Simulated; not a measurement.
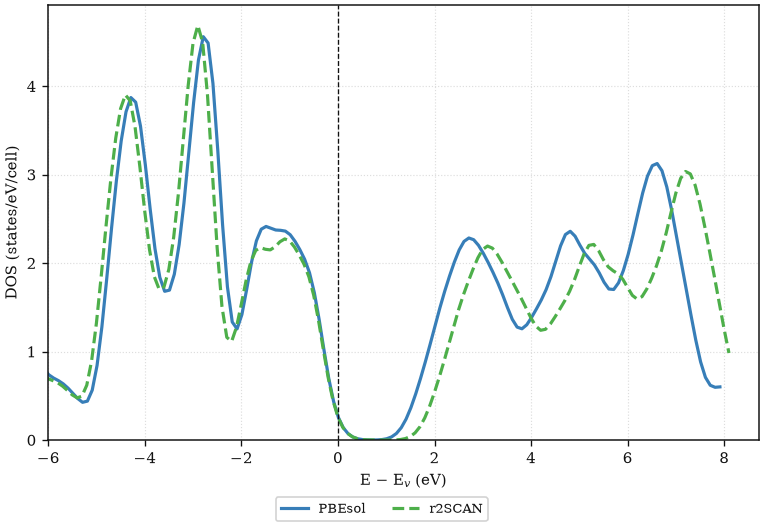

Total densities of states of SnO, space group Pmn2_1, 4 atoms in the cell (a = 3.36 Å, b = 5.67 Å, c = 4.22 Å, α = 90.00°, β = 90.00°, γ = 90.00°), by two methods on the same cell. The DOS curves are built from the levels of the k mesh with Gaussians 0.55 eV wide, which also blur the band edges; ripples of that width can come from the mesh. Each is counted from its own valence-band top.

How do the methods compare?

Answer. PBEsol gives a gap of 1.30 eV and r2SCAN gives a gap of 1.67 eV.

Settings. PBEsol: built-in PAW, no spin polarisation, no spin-orbit coupling, 8×5×6 k mesh, 420 eV cutoff, Fermi-Dirac smearing of 0.05 eV. r2SCAN: built-in PAW, no spin polarisation, no spin-orbit coupling, 8×5×6 k mesh, 500 eV cutoff, Fermi-Dirac smearing of 0.05 eV.

Gaps are the smallest over all k points computed. The k mesh misses the band edges, so the gap on the mesh is wider than the one along the path. The PAW data sets were made with another functional. LDA, GGA and most meta-GGA functionals understate gaps. The usual form of SnO is litharge (tetragonal).

Wall time of the runs with 4 atoms in the input: PBEsol band structure, 26 s on one thread of Intel Xeon at 2.3 GHz; r2SCAN band structure, 26 s on 2 threads of AMD EPYC 7R13 (Zen 3). The times give a sense of scale, and aren't a controlled comparison. The hosts were shared with other jobs. The program was a development build.
